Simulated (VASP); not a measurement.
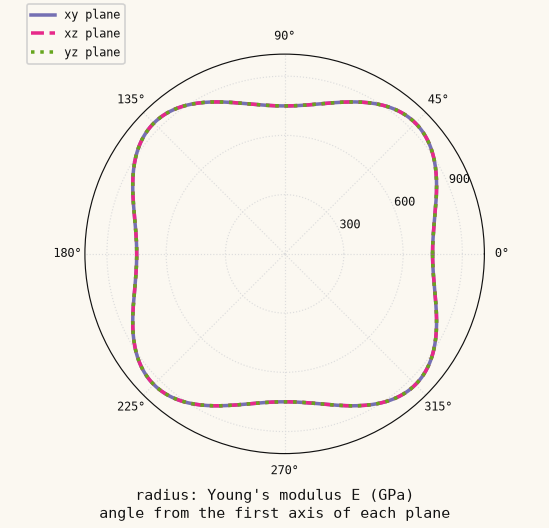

The figure shows the Young's modulus as a function of direction in the xy, xz and yz planes.

How it was computed, with VASP 6.6.1: plane-wave DFT, no spin polarisation; elastic constants in Voigt order on the axes of the given cell. Level: LDA.

**For which of these solids was it computed?**
A. ZnS, P6_3mc (No. 186), 18.6 Å³/atom
B. TaN, P6_3/mmc (No. 194), 10.4 Å³/atom
C. BN, F-43m (No. 216), 5.7 Å³/atom
D. CdS, P6_3mc (No. 186), 24.0 Å³/atom

C, BN: E along x, y, z: 749, 749, 749 GPa. The others give: ZnS, E along x, y, z: 101, 101, 139 GPa; CdS, E along x, y, z: 52.4, 52.4, 70.9 GPa; TaN, E along x, y, z: 415, 415, 830 GPa.

Timing: 4 timed runs behind this (LDA elastic-constant; inputs of 2 to 4 atoms) took 2.1 to 18 min of wall time each, on one MPI rank of various AMD EPYC and Intel Xeon processors. The hosts were shared with other jobs.
